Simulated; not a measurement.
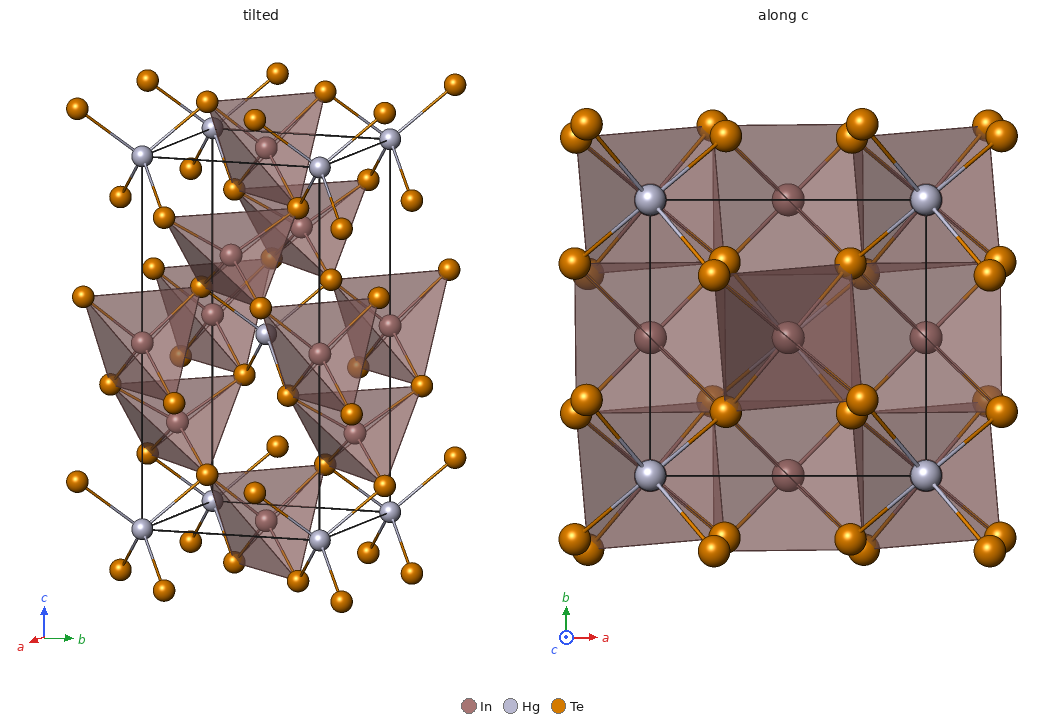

Shown here is a polyhedral view of the crystal, taken slightly off an axis and along the c axis. The parallelepiped is the conventional unit cell. Some neighbours outside the box are added.

In$_{2}$HgTe$_{4}$, space group I-4 (No. 82), a = 6.357 Å, b = 6.357 Å, c = 12.575 Å, α = 90.00°, β = 90.00°, γ = 90.00°. It goes back to a structure listed in the Materials Project. Earlier steps of the study may have refined or changed the cell and positions. A calculation with the program used it as input.

This one geometry was computed with an electronic-structure code (DFT, plane waves, PAW) at six levels of theory: PBE, PBE with spin-orbit coupling, r2SCAN, PBE0, HSE06 and LDA. It was relaxed beforehand with r2SCAN.

Which level gives the highest pressure at this volume, and what does that say about its equilibrium volume?

Answer. Highest: PBE (1.2 GPa) and PBE with spin-orbit coupling (1.1 GPa), which points to the largest equilibrium volume. Lowest, with the smallest volume: LDA (-2.3 GPa). Levels within 0.5 GPa of each other can't be told apart.

How does the band gap change with the level of theory?

Answer. PBE with spin-orbit coupling: a gap of 0.34 eV, direct; LDA: a gap of 0.43 eV, direct; PBE: a gap of 0.61 eV, direct; r2SCAN: a gap of 0.97 eV, direct; HSE06: a gap of 1.29 eV, direct; PBE0: a gap of 1.86 eV, direct.

Collect the results in a table.

Answer.
| level | cutoff (eV) | k-mesh of the run's cell | gap (eV) | pressure (GPa) |
| --- | --- | --- | --- | --- |
| PBE | 420 | 6×6×6 | 0.61 | 1.2 |
| PBE with spin-orbit coupling | 420 | 6×6×6 | 0.34 | 1.1 |
| r2SCAN | 500 | 6×6×6 | 0.97 | 0.0 |
| PBE0 | 420 | 4×4×4 | 1.86 | -0.4 |
| HSE06 | 420 | 4×4×4 | 1.29 | -0.3 |
| LDA | 420 | 6×6×6 | 0.43 | -2.3 |

Gaps are taken on the k-mesh, the band path or extra points of each run.

Timing: 6 timed runs behind this (inputs of 7 atoms) took 35 s to 4.6 min of wall time each (median 68 s), on 2 threads of AMD EPYC 7R13 (Zen 3), plus one NVIDIA H100 GPU for 3 of the runs. Of these: LDA single point, 35 s on 2 threads; PBE band structure, 63 s on 2 threads; r2SCAN single point, 73 s on 2 threads; HSE06 single point, 3.8 min on one NVIDIA H100 GPU, with 2 threads; PBE0 single point, 4.6 min on one NVIDIA H100 GPU, with 2 threads. Each time covers all that its run computed. The hosts were shared, and the program was a development build.
